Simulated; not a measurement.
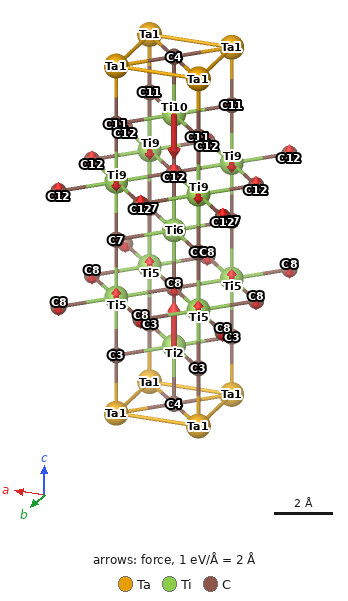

Starting geometry of solid TaTi5C6 (set up in P4/mmm) with the computed forces as red arrows. The picture is a ball-and-stick view of the cell of the calculation, seen from a free direction.

Case: superlattice of 1 and 5 planes along [0 0 1].

Theory: DFT PBE, scalar-relativistic, plane waves, PAW. (plane-wave cutoff 420 eV; k-point mesh 12 × 12 × 4; occupations gaussian; smearing width 0.1 eV; no spin polarisation; cell and atoms relaxed; force threshold 0.01 eV/Å; at most 45 steps)

Is this structure relaxed? If not, where do the atoms go?

It isn't relaxed: the largest force vector, on Ti atoms, is 0.85 eV/Å. The atoms end up moving mostly along the starting forces (cosine between the two patterns 0.89). The largest moves relative to the cell, 0.076 Å, are those of Ti2 and Ti10. Ti10 goes along −c. Largest moves by element: Ti 0.076 Å, C 0.027 Å. Ta stays in place. Cell: a = b 3.081 → 3.087 Å (+0.2 %), c 13.070 → 13.063 Å (−0.1 %). Volume +0.4 %. Some distances before and after: C4–Ti10 2.178 → 2.253 Å, Ti10–C12 2.178 → 2.115 Å, Ta1–Ti10 3.081 → 3.137 Å, C7–Ti9 2.178 → 2.142 Å. Bond angles that change, for instance: C3–Ti2–C3 180.0° → 177.4°, Ti10–C11–Ti10 180.0° → 177.4°. The space group stays P4/mmm (No. 123). Over 4 accepted moves (5 points after the start) the energy falls by 6.2 meV per atom. Largest force component: 0.85 eV/Å at the start, 0.00072 eV/Å at the end. Pressure: 1.15 GPa at the start and 0.01 GPa at the end. At 1 point the geometry stayed and the basis and grid were re-selected for the new cell (energy shift of 0.1 meV per atom at most each time).

The PBE cell relaxation behind this (12 atoms in its input) took 2.1 min of wall time on 2 threads of Intel Xeon Platinum 8488C (Sapphire Rapids), with a peak memory of 0.87 GiB. The command was `dft run input.yaml --threads 2 --pin off --max-ram 5120MiB --backend cpu --events-out ev --progress --plain --runs-dir out`. The host was shared, and the program was a development build.
